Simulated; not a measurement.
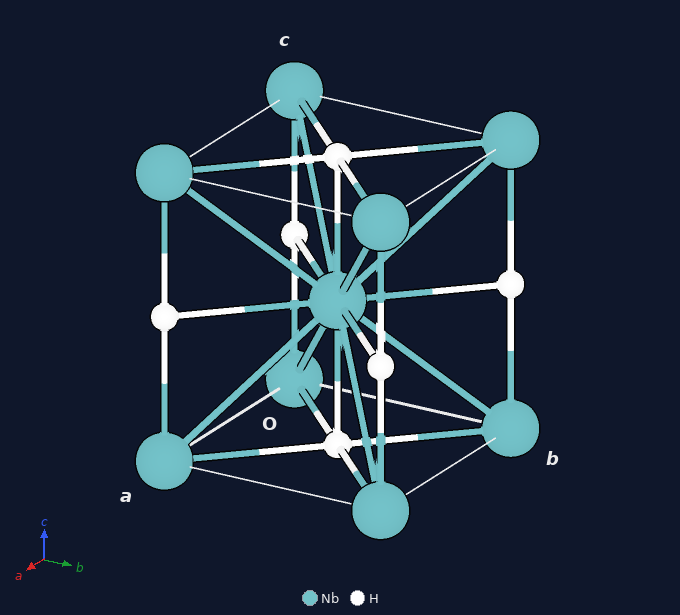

Crystal: NbH, the input geometry of an electronic-structure calculation (not necessarily at equilibrium). One unit cell is drawn above. The drawing is computed from the coordinates (standard cell, symmetry found to 0.002 Å).

```yaml
crystal:
  lattice:
    - [3.21393, 0.00000, 0.00000]
    - [0.00000, 3.21393, 0.00000]
    - [0.00000, 0.00000, 3.96860]
  atoms:
    - { symbol: Nb, position: [0.00000, 0.00000, 0.00000] }
    - { symbol: H, position: [0.00000, 0.00000, 0.50000] }
    - { symbol: Nb, position: [0.50000, 0.50000, 0.50000] }
    - { symbol: H, position: [0.50000, 0.50000, 0.00000] }
```

Question: What is its point group?

Answer: 4/mmm (D4h), order 16, tetragonal system: one fourfold axis, four twofold axes, five mirror planes, an inversion centre.

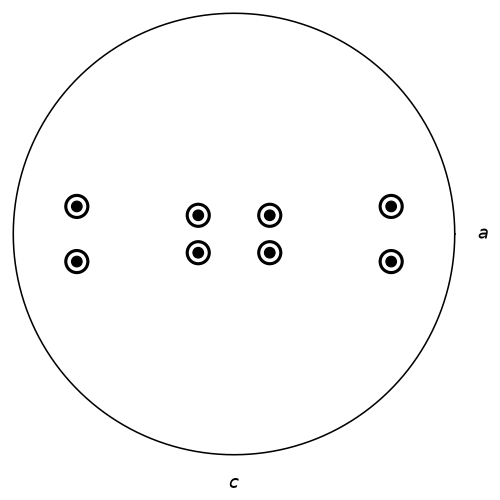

Stereographic projection: filled dots lie in the upper hemisphere, open rings in the lower. The poles are one general form. The b axis points at the viewer.

Question: What does this class allow?

Answer: Class 4/mmm is centrosymmetric, so neither piezoelectric nor pyroelectric; it is not chiral. Its Laue class is 4/mmm.

Run time: the LDA single point behind this (2 atoms in its input) took 9.8 s of wall time on one thread (processor not recorded). The program was a development build.
